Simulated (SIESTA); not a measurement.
# CSO: 7 runs along one coordinate

System: CSO (R3m, 3 atoms in the cell).
Method: Kohn-Sham DFT of a periodic cell, LDA, PseudoDojo 0.4 standard, converted to PSML, no spin polarisation (SIESTA 5.4.2).

The 7 runs differ only in the geometry, by an even scaling of the cell at fixed fractional positions. The structure derives from a Materials Project entry.

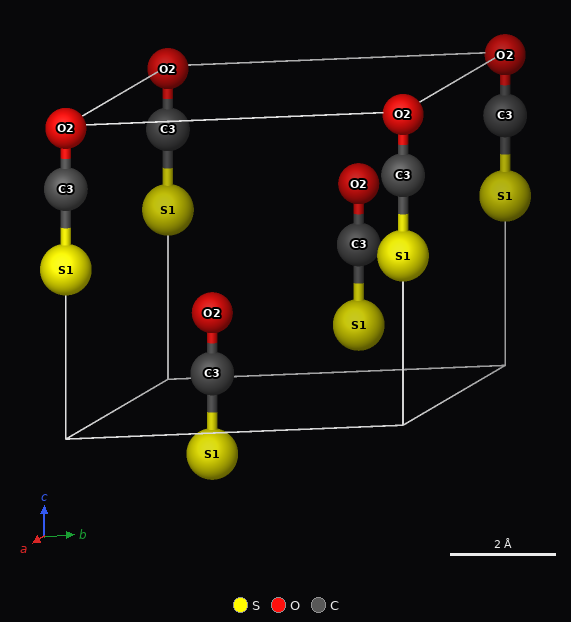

Figure 1. The structure of run 4 (ball-and-stick view of the cell 3 times as large as that of the calculation, set on its symmetry axes, seen slightly off an axis; atoms are numbered from 1 in the order of the input). An atom can appear more than once, as a periodic image.

**Input of run 4**
```
SystemName                      CSO
SystemLabel                     CSO
NumberOfSpecies                 3
NumberOfAtoms                   3
%block ChemicalSpeciesLabel
  1  16 S
  2   8 O
  3   6 C
%endblock ChemicalSpeciesLabel

LatticeConstant                 1.0 Ang
%block LatticeVectors
     3.2939890256     1.9017854506     2.0235195782
    -3.2939890256     1.9017854506     2.0235195782
     0.0000000000    -3.8035709013     2.0235195782
%endblock LatticeVectors
AtomicCoordinatesFormat         Fractional
%block AtomicCoordinatesAndAtomicSpecies
     0.5410040000     0.5410040000     0.5410040000  1  S
     0.9914930000     0.9914930000     0.9914930000  2  O
     0.7977030000     0.7977030000     0.7977030000  3  C
%endblock AtomicCoordinatesAndAtomicSpecies

%block kgrid.MonkhorstPack
    7   0   0  0.0
    0   7   0  0.0
    0   0   7  0.0
%endblock kgrid.MonkhorstPack
XC.Functional                   LDA
XC.Authors                      PW92
PAO.BasisSize                   DZP
PAO.EnergyShift                 0.003 Ry
Mesh.Cutoff                     800 Ry
OccupationFunction              FD
ElectronicTemperature           0.05 eV
MaxSCFIterations                120
SCF.MustConverge                false
SCF.Mixer.Method                Pulay
SCF.Mixer.Weight                0.25
SCF.Mixer.History               8
SCF.DM.Tolerance                5.0e-05
SCF.H.Tolerance                 1.0e-03 eV
WriteForces                     true
Charge.Mulliken                 end
BandLinesScale                  ReciprocalLatticeVectors
%block BandLines
    1    0.000000   0.000000   0.000000  \Gamma
   13    0.427677  -0.572323   0.427677  P
    3    0.500000  -0.500000   0.500000  Z
   14    0.355353   0.355353   0.355353  Q
   13    0.000000   0.000000   0.000000  \Gamma
   11    0.500000  -0.500000   0.000000  F
    7    0.572323  -0.427677  -0.427677  P1
    3    0.644647  -0.355353  -0.355353  Q1
    9    0.500000   0.000000   0.000000  L
   11    0.500000  -0.500000   0.500000  Z
%endblock BandLines
```

Command:
```bash
siesta CSO.fdf > CSO.out 2>&1
```

Lattice vectors (Å) and fractional positions of run 4:
```
   3.293989    1.901785    2.023520
  -3.293989    1.901785    2.023520
   0.000000   -3.803571    2.023520
S   0.541004  0.541004  0.541004
O   0.991493  0.991493  0.991493
C   0.797703  0.797703  0.797703
```

Run 6 has the same physical settings and fractional positions; its lattice vectors (Å) are:
```
   3.337336    1.926812    2.050148
  -3.337336    1.926812    2.050148
   0.000000   -3.853624    2.050148
```

**Results, with one run withheld**

| run | volume per atom (Å³) | free energy per atom, from the lowest run given (meV) | pressure (GPa) | gap on the mesh (eV) |
| --- | --- | --- | --- | --- |
| 1 | 23.831 | 25.08 | 5.12 | 5.05 |
| 2 | 24.338 | 11.67 | 3.39 | 4.99 |
| 3 | 24.845 | 3.48 | 1.82 | 4.93 |
| 4 | 25.353 | 0.00 | 0.40 | 4.88 |
| 5 | 25.860 | 0.81 | −0.89 | 4.82 |
| 6 | 26.367 | ? | ? | ? |
| 7 | 26.874 | 13.74 | −3.12 | 4.72 |

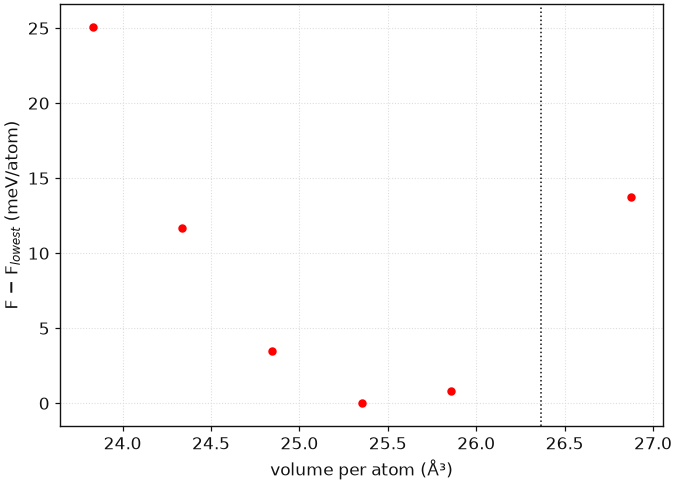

Figure 2. Free energy per atom of the runs given; the dotted line marks run 6.

Estimate the energy of run 6 from the others.

A cubic polynomial in V^(−2/3) (the Birch–Murnaghan form), fitted to the 6 runs given, misses them by under 0.01 meV per atom. With x = V^(−2/3) − 0.11649 Å⁻², it reads F = 0.83909 + 1909.4 x + 8.8675e+05 x² − 4.4182e+05 x³ (meV per atom). At run 6 it gives 5.51 meV per atom, and the run itself gives 5.51. The slope of the fit gives a pressure −dF/dV of −2.06 GPa there, and the run prints −2.06 GPa. The fit has its minimum at 25.504 Å³ per atom, where V d²F/dV² gives 66.1 GPa. Cell shape and fractional positions are held, so this is the stiffness under even scaling; the relaxed bulk modulus wasn't computed and can be far lower in a crystal of layers, chains or molecules like this one. The gap on the mesh goes, without turning, from 5.05 eV in run 1 to 4.72 eV in run 7; run 6 has 4.77 eV. These are gaps of this functional on this mesh, which can miss the band edges; they aren't the measured gap.

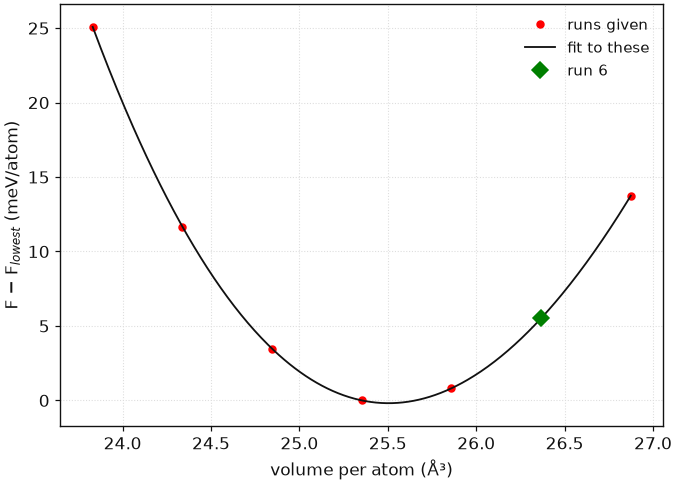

Figure 3. The fit and the withheld run.

**Some lines of the output (run 6)**
```
[...]
outcell: Cell volume (Ang**3)        :     79.0999
stepf: Fermi-Dirac step function
siesta: Etot    =      -910.613611
siesta: FreeEng =      -910.613611
        iscf     Eharris(eV)        E_KS(eV)     FreeEng(eV)     dDmax    Ef(eV) dHmax(eV)
siesta: E_KS(eV) =             -911.7634
siesta: E_KS - E_eggbox =      -911.7634
siesta: Etot    =      -911.763375
siesta: FreeEng =      -911.763375
siesta:         Fermi =      -5.753353
siesta: Cell volume =         79.099852 Ang**3
    Orbital volume contribution        =           1.440353 eV
```

Notes: Points of doubt noted for this run: mulliken charges of long orbitals. With a small basis of atomic orbitals these values can differ much from converged plane-wave results.

Wall times with 3 atoms in the input: LDA band structure, 30 s on one thread of AMD EPYC 7R43 (Zen 3); LDA single point (6 runs), 58 to 70 s each on one thread of Intel Xeon at 2.5 GHz (Skylake/Cascade Lake). Launch command of the longest: `siesta < CSO.fdf > CSO.out 2>&1`. This isn't a like-for-like benchmark. The hosts were shared with other jobs, which can slow a run.
